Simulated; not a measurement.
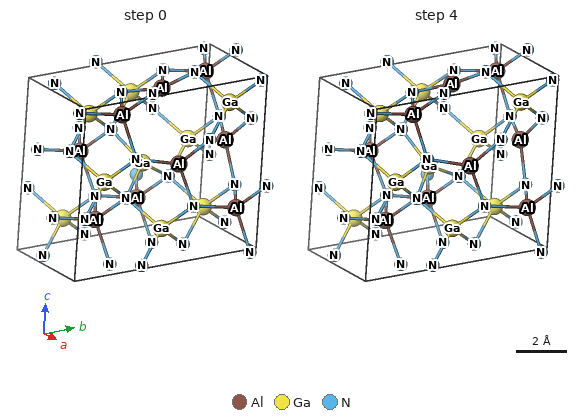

The structure of a defect cell of composition Al$_{9}$Ga$_{9}$N$_{17}$ (cell charge +3) before (left) and after (right) a relaxation, at one scale.

A ball-and-stick model of the cell of the calculation (origin shifted), seen slightly off an axis.

Case: N vacancy (site c), charge +3, atoms relaxed at the host's cell.

Computed with an electronic-structure code, DFT PBE, scalar-relativistic, plane waves, PAW. Set-up: plane-wave cutoff 420 eV; k-point mesh 2 × 2 × 2; occupations gaussian; smearing width 0.01 eV; mesh shifted by (0.5, 0.5, 0.5); no spin polarisation; atoms relaxed in a fixed cell; force threshold 0.025 eV/Å; at most 45 steps.

Q: Summarise the run.

A: A Ga atom moves most: 0.26 Å along [−1 −1 −1]. By element the largest moves are Ga 0.26 Å, Al 0.18 Å, N 0.04 Å. The cell stays as it was. Near-neighbour distances that change, for instance: Ga–N 2.004 → 2.039 Å, Al–N 1.855 → 1.826 Å, Ga–N 1.901 → 1.878 Å, Al–N 1.919 → 1.937 Å. Bond angles that change, for instance: Al–N–Ga 103.3° → 96.5°, Al–N–Ga 117.2° → 122.4°, Al–N–Al 104.6° → 99.9°. Over 4 geometry steps the energy falls by 0.600 eV per cell of the calculation. Largest force component: 1.5 eV/Å at the start, 0.012 eV/Å at the end.

Limits of the set-up: the periodic images lie only 7.5 Å apart, so the values are limited by the cell's size; the cell is charged, on a uniform background, and energies carry no finite-size correction.

Timing: a run of the PBE relaxation behind this (35 atoms in its input) needed 34 s on 4 threads of Arm Neoverse V2, with a peak memory of 0.9 GiB. The command was `dft run input.yaml --threads 4 --pin off --max-ram 6144MiB --backend cpu --events-out ev --progress --plain --runs-dir out`. The machine was shared, so the time is rough. The program was a development build.
